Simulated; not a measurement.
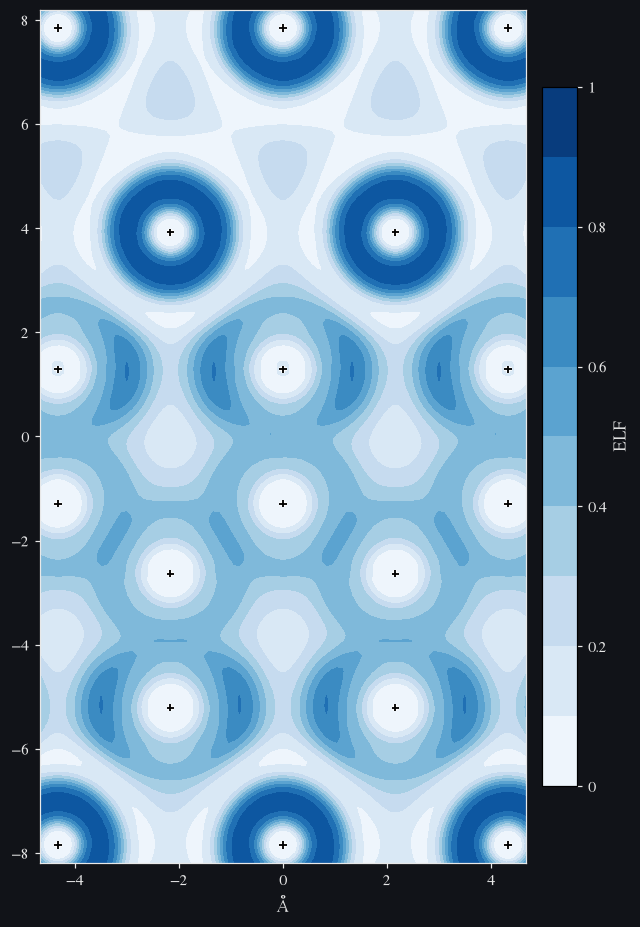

The ELF on a plane through atoms (crosses mark nuclei in the plane).

Level of theory: DFT, PBEsol, PAW with the program's default frozen-core files, scalar-relativistic.

Candidates:
A. Yb, a = 5.45 Å, b = 5.45 Å, c = 5.45 Å, α = 90.00°, β = 90.00°, γ = 90.00°. Space group Fm-3m; a structure from a database of computed crystals, not necessarily the ambient phase; computed pressure about −3 GPa in this cell; computed without spin polarisation; no Hubbard U on the f states and no spin–orbit coupling.
B. LaGe₂, a = 4.32 Å, b = 4.32 Å, c = 15.68 Å, α = 90.00°, β = 90.00°, γ = 90.00°. Space group I4₁/amd; a structure from a database of computed crystals, not necessarily the ambient phase; computed pressure about −3 GPa in this cell.

Q: Which candidate gave the map?

A: Candidate B: LaGe₂ on the (100) plane of the conventional cell, which holds La and Ge. Ge–Ge (2.54 Å): the ELF reaches about 0.55 near the midpoint. La–Ge (3.41 Å): the ELF peaks at about 0.50 in the valence shell of Ge, 1.2 Å from its nucleus, and drops to about 0.10 between the two atoms (no shared electron pair shows on this line).

Timing: of two timed runs behind this, the shorter needed 6.3 s of wall time and the longer 59 s, on 1 to 2 threads (processor not recorded). Launch command of the longer: `dft run input.yaml --threads 2 --pin off --max-ram 6144MiB --backend cpu --events-out ev --progress --plain --runs-dir out`. The program was a development build.
